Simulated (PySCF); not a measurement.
# Ccsd calculation, with input and output: SiC

SiC (2 atoms in the cell), computed with Hartree-Fock of a periodic cell in Gaussian orbitals, HF, gth-dzv/gth-hf-rev, CCSD, no spin polarisation (PySCF 2.14.0).

The structure derives from an entry of the Crystallography Open Database.

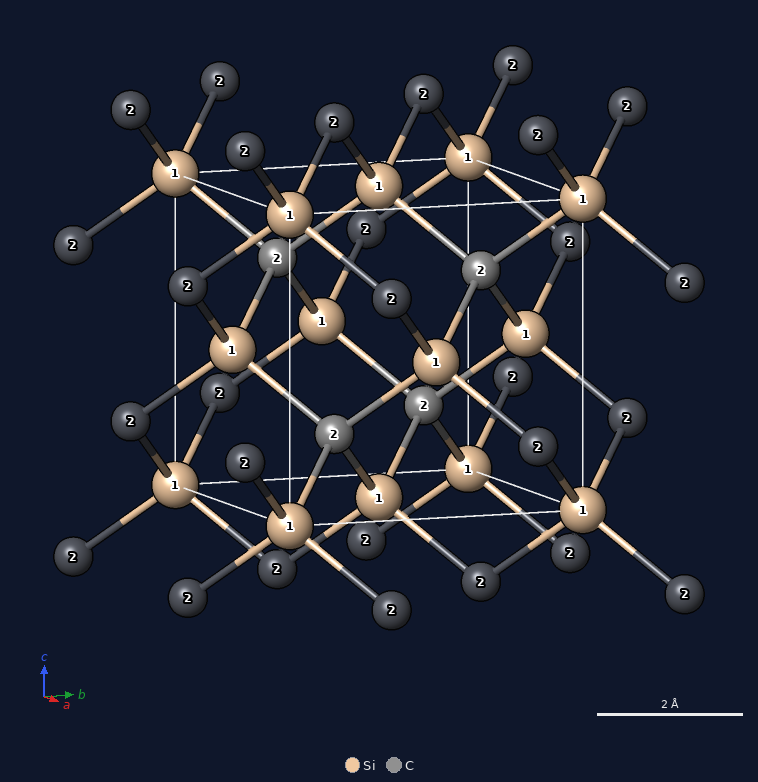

Fig. 1: The input geometry (ball-and-stick view of the cell 4 times as large as that of the calculation, set on its symmetry axes, seen slightly off an axis; neighbours outside the cell are drawn fainter; atoms are numbered from 1 in the order of the input). An atom can appear more than once, as a periodic image. Near neighbours in the periodic cell (some may lie outside the picture): Si has 4 C at 1.89 Å; C has 4 Si at 1.89 Å.

**Input**
```python
import json
import numpy as np
from pyscf.pbc import gto, scf, dft, df
from pyscf.pbc.tools import pyscf_ase
from ase.spacegroup import crystal

atoms = crystal(['Si', 'C'], [[0.0, 0.0, 0.0], [0.25, 0.25, 0.25]],
                spacegroup=216, setting=1, cellpar=[4.358, 4.358, 4.358, 90.0, 90.0, 90.0], primitive_cell=True)  # F-43m: Si 4a, C 4c
cell = pyscf_ase.cell_from_ase(atoms)
cell.basis = 'gth-dzv'
cell.pseudo = 'gth-hf-rev'
cell.ke_cutoff = 130  # hartree
cell.exp_to_discard = 0.02
cell.precision = 1e-08
cell.max_memory = 5040  # MB
cell.verbose = 4
cell.build()

res = {}
kpts = cell.make_kpts([2, 2, 2])
mf = scf.KRHF(cell, kpts, exxdiv='ewald')
mf = mf.density_fit()
mf.with_df._cderi = 'cderi.h5'  # three-centre integrals saved by an earlier run on this cell, basis and mesh
mf.conv_tol = 1e-08
mf.max_cycle = 60

mf.kernel()
res.update(converged=bool(mf.converged), e_tot=mf.e_tot, nelec=cell.nelectron, nao=cell.nao, mesh=list(map(int, cell.mesh)), a=cell.lattice_vectors().tolist(), coords=cell.atom_coords().tolist(),
           mo_energy=[np.real(x).tolist() for x in mf.mo_energy], mo_occ=[np.real(x).tolist() for x in mf.mo_occ])
import h5py
print('fit functions by k pair:', sorted({v['0'].shape[0] for v in h5py.File(mf.with_df._cderi)['j3c'].values()}))
res.update(kpts=cell.get_scaled_kpts(kpts).tolist())
res['parts'] = {k: float(np.real(v)) for k, v in mf.scf_summary.items() if np.isscalar(v)}
json.dump(res, open('results.json', 'w'))
if not mf.converged:
    raise SystemExit('SCF not converged')

print('levels (eV)')
for i, kp in enumerate(res['kpts'][:40]):
    print('k %7.4f %7.4f %7.4f  ' % tuple(kp), ' '.join('%.3f' % (x * 27.211386) for x in res['mo_energy'][i][:9]))

# Mulliken populations
dm, s = np.asarray(mf.make_rdm1()), np.asarray(mf.get_ovlp())
sites = cell.aoslice_by_atom()[:, 2:]
tot = np.einsum('kij,kji->i', dm, s).real / len(kpts)
res['mulliken'] = [cell.atom_charge(i) - tot[a0:a1].sum() for i, (a0, a1) in enumerate(sites)]
print('Mulliken charges', np.round(res['mulliken'], 5))

from pyscf.pbc import cc
mycc = cc.KRCCSD(mf)
mycc.max_cycle = 50
mycc.conv_tol = 1e-6
mycc.keep_exxdiv = False
eris = mycc.ao2mo()
mycc.kernel(eris=eris)
res.update(e_corr=mycc.e_corr, e_mp2=float(np.real(mycc.emp2)), post_converged=bool(mycc.converged))
json.dump(res, open('results.json', 'w'))
res['done'] = True
json.dump(res, open('results.json', 'w'))
```

Hardware: 4 threads of Arm Neoverse V1, 24 GiB of memory available, shared host.

Launched with:
```bash
OMP_NUM_THREADS=4 python -u run.py > log
```

**Output**
```
Discarded 0 diffused primitive functions, 0 contracted functions

PySCF version 2.14.0

[INPUT] verbose = 4
[INPUT] num. atoms = 2
[INPUT] num. electrons = 8
[INPUT] charge = 0
[INPUT] spin (= nelec alpha-beta = 2S) = 0
[INPUT] symmetry False subgroup None
[INPUT] Mole.unit = angstrom
[INPUT] Symbol           X                Y                Z      unit          X                Y                Z       unit  Magmom
[INPUT]  1 Si     0.000000000000   0.000000000000   0.000000000000 AA    0.000000000000   0.000000000000   0.000000000000 Bohr   0.0
[INPUT]  2 C      1.089500000000   1.089500000000   1.089500000000 AA    2.058856612714   2.058856612714   2.058856612714 Bohr   0.0

nuclear repulsion = -10.4656108849501
number of shells = 4
number of NR pGTOs = 32
number of NR cGTOs = 16
basis = gth-dzv
ecp = {}
lattice vectors  a1 [0.000000000, 4.117713225, 4.117713225]
                 a2 [4.117713225, 0.000000000, 4.117713225]
                 a3 [4.117713225, 4.117713225, 0.000000000]
dimension = 3
low_dim_ft_type = None
Cell volume = 139.636
exp_to_discard = 0.02
rcut = 31.212176121645076 (nimgs = [7 7 7])
precision = 1e-08
pseudo = gth-hf-rev
ke_cutoff = 130
    = [31 31 31] mesh (29791 PWs)

******** <class 'pyscf.pbc.scf.khf.KRHF'> ********
method = KRHF
initial guess = minao
damping factor = 0
level_shift factor = 0
DIIS = <class 'pyscf.scf.diis.CDIIS'>
diis_start_cycle = 1
diis_space = 8
diis_damp = 0
SCF conv_tol = 1e-08
SCF conv_tol_grad = None
SCF max_cycles = 60
direct_scf = True
direct_scf_tol = 1e-13

******** PBC SCF flags ********
N kpts = 8
Exchange divergence treatment (exxdiv) = ewald
    madelung (= occupied orbital energy shift) = 0.27836215291790134
    Total energy shift due to Ewald probe charge = -1/2 * Nelec*madelung = -1.11344861167
DF object = <pyscf.pbc.df.df.GDF object>
Set gradient conv threshold to 0.0001

******** <class 'pyscf.pbc.df.rsdf_builder._RSNucBuilder'> ********
mesh = [9 9 9] (729 PWs)
ke_cutoff = 9.313384510102091
omega = 0.39697079935004675
exclude_d_aux = False
exclude_dd_block = True
j2c_eig_always = False
has_long_range = True
init E= -10.3033579745823
  HOMO = 0.42885311914  LUMO = 0.530973390962  gap/eV = 2.77883
cycle= 1 E= -9.19711012924434  delta_E= 1.11  |g|= 0.923  |ddm|=  166
  HOMO = 0.280660647868  LUMO = 0.620765210817  gap/eV = 9.25472
cycle= 2 E= -9.22390190886459  delta_E= -0.0268  |g|= 0.268  |ddm|=  170
  HOMO = 0.247098201424  LUMO = 0.623339607543  gap/eV = 10.23805
cycle= 3 E= -9.22652010291472  delta_E= -0.00262  |g|= 0.0442  |ddm|= 9.79
  HOMO = 0.249121017521  LUMO = 0.624732926254  gap/eV = 10.22092
cycle= 4 E= -9.22666081371962  delta_E= -0.000141  |g|= 0.00712  |ddm|= 13.4
  HOMO = 0.249175670182  LUMO = 0.624816408895  gap/eV = 10.22171
cycle= 5 E= -9.22666881680178  delta_E= -8e-06  |g|= 0.00111  |ddm|= 2.83
  HOMO = 0.249075876143  LUMO = 0.624815082729  gap/eV = 10.22438
cycle= 6 E= -9.22666901276727  delta_E= -1.96e-07  |g|= 0.000119  |ddm|= 0.411
  HOMO = 0.249089119939  LUMO = 0.624813592384  gap/eV = 10.22398
cycle= 7 E= -9.22666901435564  delta_E= -1.59e-09  |g|= 1.62e-05  |ddm|= 0.0251
  HOMO = 0.249087128836  LUMO = 0.624813819154  gap/eV = 10.22404
Extra cycle  E= -9.22666901438269  delta_E= -2.71e-11  |g|= 5.65e-06  |ddm|= 0.00371
converged SCF energy = -9.22666901438269
fit functions by k pair: [99]
levels (eV)
k  0.0000  0.0000  0.0000   -14.463 6.778 6.778 6.778 22.882 23.158 23.158 23.158 37.776
k -0.0000 -0.0000  0.5000   -9.702 -4.444 5.163 5.163 21.905 23.630 23.630 27.209 36.134
k  0.0000  0.5000 -0.0000   -9.702 -4.444 5.163 5.163 21.905 23.630 23.630 27.209 36.134
k  0.0000  0.5000  0.5000   -7.718 -3.684 2.187 2.187 17.002 20.366 32.671 32.671 34.676
k  0.5000  0.0000  0.0000   -9.702 -4.444 5.163 5.163 21.905 23.630 23.630 27.209 36.134
k  0.5000  0.0000  0.5000   -7.718 -3.684 2.187 2.187 17.002 20.366 32.671 32.671 34.676
k  0.5000  0.5000  0.0000   -7.718 -3.684 2.187 2.187 17.002 20.366 32.671 32.671 34.676
k  0.5000  0.5000  0.5000   -9.702 -4.444 5.163 5.163 21.905 23.630 23.630 27.209 36.134
Mulliken charges [ 3.09599 -3.09599]

******** <class 'pyscf.pbc.df.rsdf_builder._RSNucBuilder'> ********
mesh = [9 9 9] (729 PWs)
ke_cutoff = 9.313384510102091
omega = 0.39697079935004675
exclude_d_aux = False
exclude_dd_block = True
j2c_eig_always = False
has_long_range = True
using incore ERI storage

******** <class 'pyscf.pbc.cc.kccsd_rhf.RCCSD'> ********
CC2 = 0
CCSD nocc = 4, nmo = 16
max_cycle = 50
direct = 1
conv_tol = 1e-06
conv_tol_normt = 1e-05
diis_space = 6
diis_start_cycle = 0
diis_start_energy_diff = 1e+09
Init t2, MP2 energy (with fock eigenvalue shift) = -0.127442750685275
Init E_corr(RCCSD) = -0.127442750685275
cycle = 1  E_corr(RCCSD) = -0.132552758690346  dE = -0.00511000801  norm(t1,t2) = 0.112384
cycle = 2  E_corr(RCCSD) = -0.136214985323757  dE = -0.00366222663  norm(t1,t2) = 0.044414
cycle = 3  E_corr(RCCSD) = -0.137924536035659  dE = -0.00170955071  norm(t1,t2) = 0.0198587
cycle = 4  E_corr(RCCSD) = -0.138115303797281  dE = -0.000190767762  norm(t1,t2) = 0.00357694
cycle = 5  E_corr(RCCSD) = -0.138074831872685  dE = 4.04719246e-05  norm(t1,t2) = 0.00122899
cycle = 6  E_corr(RCCSD) = -0.138076296362055  dE = -1.46448937e-06  norm(t1,t2) = 0.00030085
cycle = 7  E_corr(RCCSD) = -0.138077357943687  dE = -1.06158163e-06  norm(t1,t2) = 8.59454e-05
cycle = 8  E_corr(RCCSD) = -0.138076903813394  dE = 4.54130293e-07  norm(t1,t2) = 3.19634e-05
cycle = 9  E_corr(RCCSD) = -0.138077011066465  dE = -1.07253071e-07  norm(t1,t2) = 1.1891e-05
cycle = 10  E_corr(RCCSD) = -0.138076989600055  dE = 2.14664105e-08  norm(t1,t2) = 3.55125e-06
```

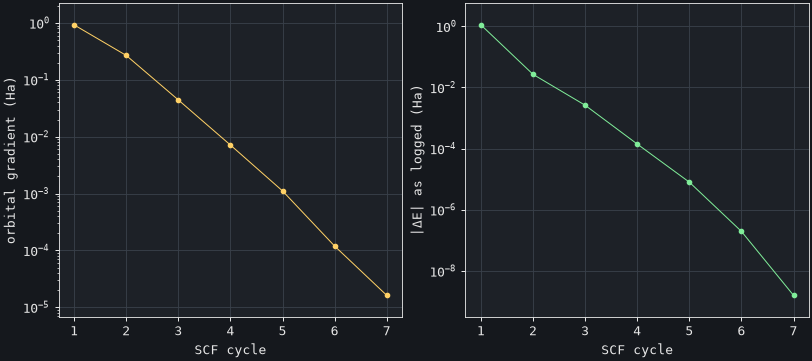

Fig. 2: Convergence of the self-consistent field: orbital gradient and size of the energy change against the SCF cycle. The residual falls at every step.

```
RCCSD converged
E(RCCSD) = -9.364746003982747  E_corr = -0.1380769896000546
```

**Summary**

| quantity | value |
| --- | --- |
| outcome | converged |
| space group (tolerance 0.01 Å) | F-43m (216) |
| electrons treated | 8 |
| free energy | −251.0705 eV |
| total energy | −251.0705 eV |
| CCSD correlation | −3.7573 eV |
| Fermi energy | 6.778 eV |
| gap on the k-point mesh | 10.22 eV |
| wall time | 45 s (CPU time 2 min) |
| peak memory | 0.86 GiB |

**Remarks**

Points of doubt noted for this run: coarse mesh; mesh coarse for exact exchange; small mesh and basis. The mesh needn't hold the band edges, so the true gap of this method can differ. The k-point mesh may be coarse for a cell of this size, so the results may not be converged.
